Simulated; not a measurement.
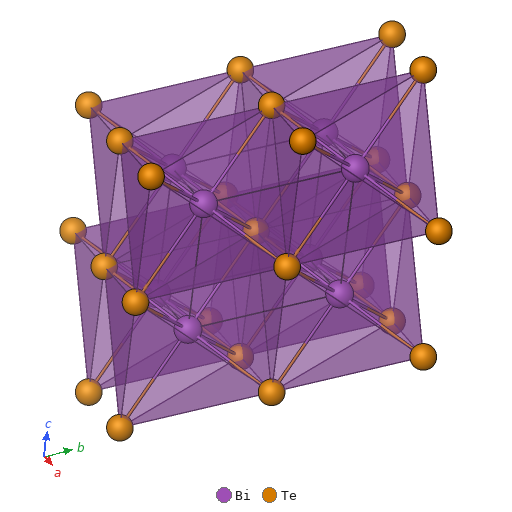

System: BiTe, space group Fm-3m (No. 225). The picture shows the cell.

Structure:
```xyz
2
Lattice="0.0000 3.2512 3.2512 3.2512 0.0000 3.2512 3.2512 3.2512 0.0000" Properties=species:S:1:pos:R:3 pbc="T T T"
Bi    0.0000    0.0000    0.0000
Te    3.2512    3.2512    3.2512
```

Calculation: all atoms of one element of a crystal moved along a line, all else fixed, by plane-wave density functional theory with PAW datasets, free energies less that of the undisturbed cell; scalar-relativistic. Level: PBE, no spin polarisation.

```
       setting                               value
   wave cutoff                              420 eV
        k mesh                            16×16×16
   occupations                            Gaussian
smearing width                             0.15 eV
       k shift              (0, 0, 0) (mesh steps)
         start                             relaxed
 moved element                                  Bi
     direction  (0, 0, -1) (Cartesian unit vector)
```

What does the calculation give for the energy change and force along the direction (sum over moved atoms) against displacement? The displacement takes the values −0.300, −0.150, 0.000, 0.225 Å.

The energy rises on both sides of the starting structure, which is therefore the lowest of these points. The energy change is 0.1108 eV/cell at displacement −0.300 Å and 0.0608 eV/cell at 0.225 Å; the lowest computed point is at displacement 0.000 Å (0.0000 eV/cell). The force along the direction (sum over moved atoms) falls from 0.78 eV/Å at displacement −0.300 Å to −0.56 eV/Å at 0.225 Å, and changes sign near 0.00 Å.

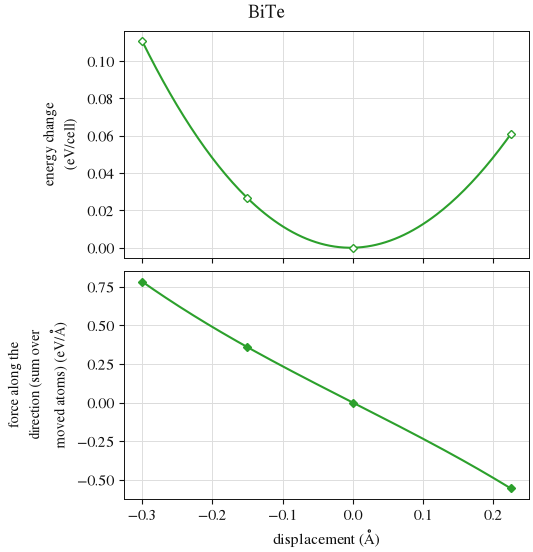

Time and hardware: 4 of the runs behind this (PBE single point; inputs of 2 atoms) needed 5 to 30 s of wall time each, on one thread of Intel Xeon 6975P-C (Granite Rapids). Launch command: `dft run input.yaml --threads 1 --pin off --max-ram 2560MiB --backend cpu --events-out ev --progress --plain --runs-dir out`. The hosts were shared, and the program was a development build.
